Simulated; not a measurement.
Input of the run:

```
crystal:
  lattice:
    - [0.0, 3.3654126389, 3.3016900215]
    - [3.3654126389, 0.0, 3.3016900215]
    - [3.3654126389, 3.3654126389, 0.0]
  atoms:
    - { symbol: Tl, position: [0.0, 0.0, 0.0] }
    - { symbol: Br, position: [0.5, 0.5, 0.5] }
kpoints:
  mp_grid: { grid: [6, 6, 6] }
  band_path:
    path:
      - [0.0, 0.0, 0.0]
      - [0.5, 0.0, 0.5]
      - [0.625, 0.25, 0.625]
      - [0.375, 0.375, 0.75]
      - [0.5, 0.5, 0.5]
      - [0.5, 0.25, 0.75]
      - [0.0, 0.0, 0.5]
    npoints: 1
hamiltonian:
  xc: r2scan
scf:
  occupations: { method: fixed }
  n_extra_bands: 4
output:
  forces: true
  stress: true
  eigenvalues: true
```

Launched with:
```bash
dft run input.yaml --threads 4 --pin off --max-ram 4608MiB --backend cpu --events-out ev --progress --plain --runs-dir out
```

What will the density of states look like?

There is a gap; over the k points computed it is 2.51 eV (direct among those points). The upper group of valence states starts about 3.1 eV under the valence-band top (which lies at −1.3 eV on this axis), with a gap beneath it; it holds about 6 electrons a cell. Within the window shown, the tallest peak of the filled states lies 1.8 eV under the valence-band top, at about 4.9 states per eV and cell.

Spin-orbit coupling is left out, which matters for Tl.

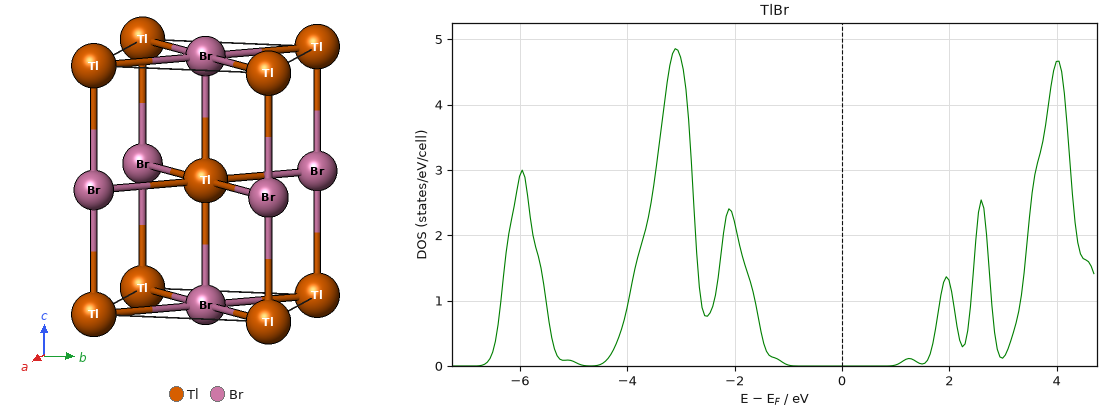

Density of states, beside the structure. Energies are counted from the Fermi level, put mid-gap where there is a gap. The curve is built from the levels of the k mesh with Gaussians 0.3 eV wide, which also blur the band edges.

The r2SCAN single point behind this (2 atoms in its input) took 1.1 s of wall time on 4 threads of Intel Xeon 6975P-C (Granite Rapids). The host was shared, and the program was a development build.
